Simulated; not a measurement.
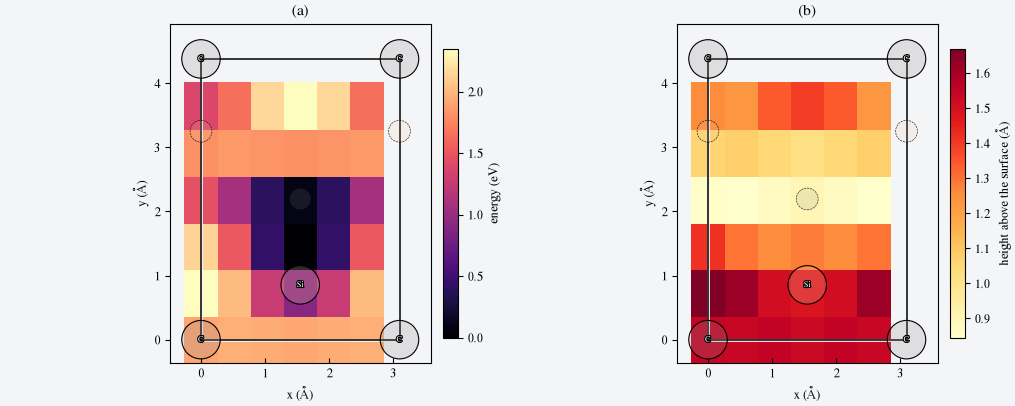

F on a SiC(110) slab cut from the F-43m phase, its upper half relaxed before the scan (8 atoms of substrate and one adsorbate in a 1 × 1 cell). F is moved over the surface cell; relaxed at each place: the height of the adsorbate's atoms; substrate rigid; the origin of the map has the adsorbate above C8. Places are given modulo a cell vector. The map is drawn in real space over the plane of the surface. The scan uses a 6 × 6 grid; 24 points were computed and 12 follow by symmetry. Energies: eV, counted from the lowest grid point. The magnetic moment jumps between some neighbouring points. With one adsorbate in each 1 × 1 cell, its nearest image is 3.1 Å away, so neighbouring adsorbates interact. Computed with DFT PBE, scalar-relativistic, plane waves, PAW. Settings: cutoff 420 eV, k-mesh 9×6×1, gaussian smearing 0.05 eV, spin-polarised.

Panel (a) is the energy; panel (b) is the computed height above the surface, in Å.

In the figure: one coloured cell a grid point, labelled circles for the atoms of the top layer and small ones for the second layer, the outline of one cell of the plane.

How does the height above the surface vary over the map, and what is it at the lowest grid point?

Answer. It runs from 0.85 Å at (1/6, 3/6) of the cell vectors [nearest 1 Si at 2.01 Å] to 1.67 Å at (0/6, 1/6) of the cell vectors [nearest 1 C at 1.82 Å]. At the lowest grid point, (3/6, 2/6) of the cell vectors [nearest 1 Si at 1.64 Å], it is 1.28 Å.

PAW datasets: the set soft_1.

Time and hardware: the run behind this (9 atoms in its input) took 30 min of wall time on 2 threads of Intel Xeon 6975P-C (Granite Rapids). Command: `dft run input.yaml --threads 2 --pin off --max-ram 6144MiB --backend cpu --events-out ev --progress --plain --runs-dir out`. The host was shared with other jobs. The program was a development build.
